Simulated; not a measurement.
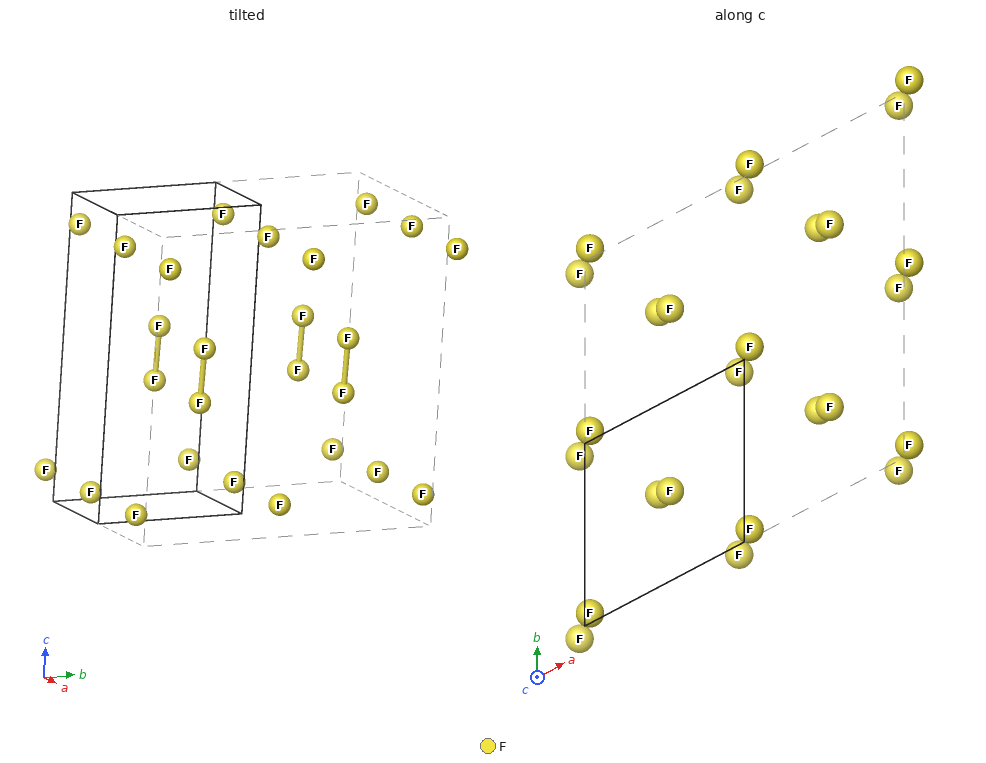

Drawn in the ball-and-stick manner and seen slightly off an axis and along the c axis. A block of 2×2×1 cells is shown, with one conventional unit cell in solid outline. A few atoms beyond the faces are included. Cell: a = 3.251 Å, b = 3.290 Å, c = 7.358 Å, α = 78.99°, β = 79.16°, γ = 60.96°.

The element is fluorine. It is primitive triclinic, space group P-1 (No. 2). The cell holds four atoms. About every F there is one F at about 1.4 to 1.5 Å. The bonds build separate F2 groups.

The initial geometry was a measured structure from the Crystallography Open Database. The cell was then strained or its atoms displaced on purpose. An electronic-structure calculation with the program was run on it.

At this level of theory the cell isn't at rest (force components up to 1.7 eV/Å), so its distances can differ from those at equilibrium, the more so the softer the solid.

Timing: the PBE single point behind this (4 atoms in its input) took 25 s (wall time) on one thread (processor not recorded). Launch command: `dft run input.yaml --threads 1 --pin off --max-ram 1331MiB --backend cpu --events-out ev --progress --plain --runs-dir out`. The program was a development build.
